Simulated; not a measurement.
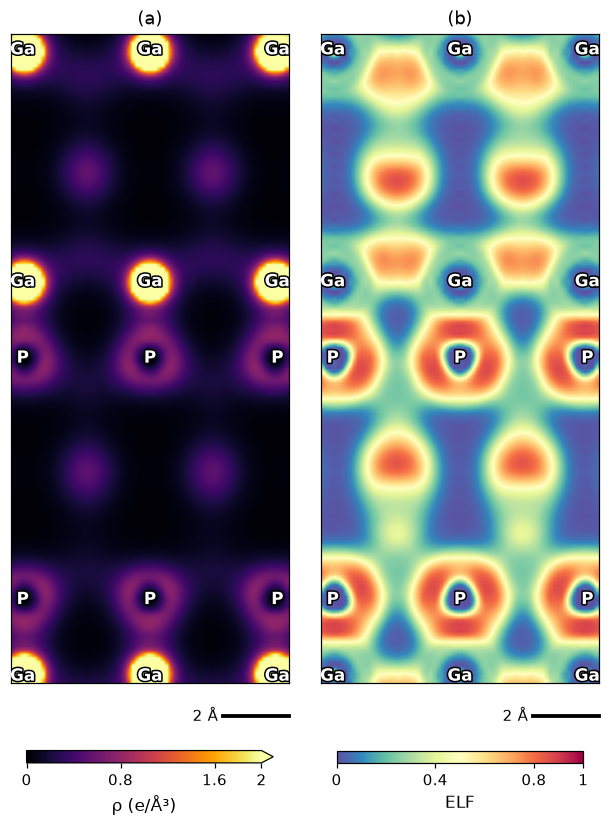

Figure 1: GaP (interface cell). (a) valence pseudo-density; (b) electron localisation function on the (010) plane of the calculation cell.

All numbers below come from an electronic-structure code, DFT PBEsol, scalar-relativistic, plane waves, PAW.

The density is the valence pseudo-density of a PAW calculation; it isn't the true density close to the nuclei.

### What do the fields say about this system?

- Atoms in the plane: P and Ga.
- Ga–P (2.31 Å): ρ at the midpoint is about 0.56 e/Å³; the ELF peaks at about 0.90 between the atoms.
- Between the atoms the lowest density in this plane is 0.01 e/Å³.
- The features right at Ga lie inside the PAW spheres, where the map follows smoothed inner orbitals and isn't to be read closely.

### Metal or insulator at this level of theory?

It has no gap at the Fermi level at this level of theory.

Timing: the PBEsol cell relaxation behind this (12 atoms in its input) took 2.9 min on 2 threads of Intel Xeon Platinum 8259CL (Skylake/Cascade Lake), with a peak memory of 0.9 GiB. The host was shared with other jobs. The program was a development build.
